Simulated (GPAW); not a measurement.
Input

```
from ase.dft.bandgap import bandgap
from ase.io import read, write
from ase.units import Bohr
from gpaw import GPAW, PW
from gpaw.elf import elf_from_dft_calculation

atoms = read('POSCAR')

calc = GPAW(mode=PW(510),
            xc={'name': 'vdW-DF', 'backend': 'libvdwxc'},
            kpts={'size': (4, 4, 4), 'gamma': True},
            occupations={'name': 'fermi-dirac', 'width': 0.01},
            nbands=11,
            convergence={'density': 1e-05, 'energy': 1e-05},
            maxiter=150,
            txt='gpaw.txt')
atoms.calc = calc
energy = atoms.get_potential_energy()
forces = atoms.get_forces()
calc.write('gs.gpw')
write('result.traj', atoms)
print(f'Energy: {energy:.6f} eV')
print('Forces (eV/A):')
print(forces.round(4))
print('Fermi level:', round(calc.get_fermi_level(), 4), 'eV')
print(f'Gap: {bandgap(calc)[0]:.4f} eV, direct: {bandgap(calc, direct=True)[0]:.4f} eV')

# fields on the real-space grid
write('density.cube', atoms, data=calc.get_pseudo_density() * Bohr**3)
write('potential.cube', atoms, data=calc.get_electrostatic_potential())
write('elf.cube', atoms, data=elf_from_dft_calculation(calc).data)
```

Command:

```sh
OMP_NUM_THREADS=1 python run.py
```

Below, planes, directions and counts refer to the conventional cell (a = 5.66 Å, b = 5.66 Å, c = 5.66 Å, α = 90.00°, β = 90.00°, γ = 90.00°).

Space group F-43m.

The calculation used GPAW 26.7.0, Kohn-Sham DFT of a periodic cell, vdW-DF, GPAW PAW data sets (gpaw-data 1.2.1).

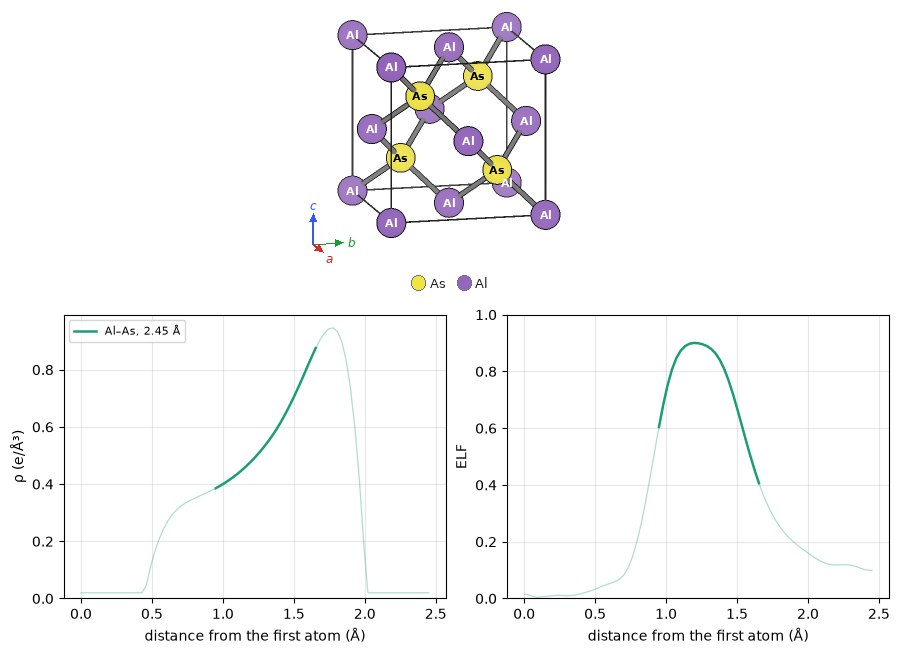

AlAs. Valence charge density (pseudo) and ELF along straight lines between neighbouring atoms. Thin, pale parts lie inside the atomic spheres. The structure is drawn too.

Core electrons are frozen (PAW), and the valence fields are smoothed inside the atomic spheres.

### What can be read from the curves?

Al–As (2.45 Å): ρ is about 0.49 e/Å³ halfway; the ELF peaks at about 0.90 between the atoms, as expected for localised, covalent bonding.

Time and hardware: the GPAW run behind this (2 atoms in its input) took 5.3 s (wall time) on one thread of AMD EPYC 7B13 (Zen 3). The host was shared, so the time is rough.
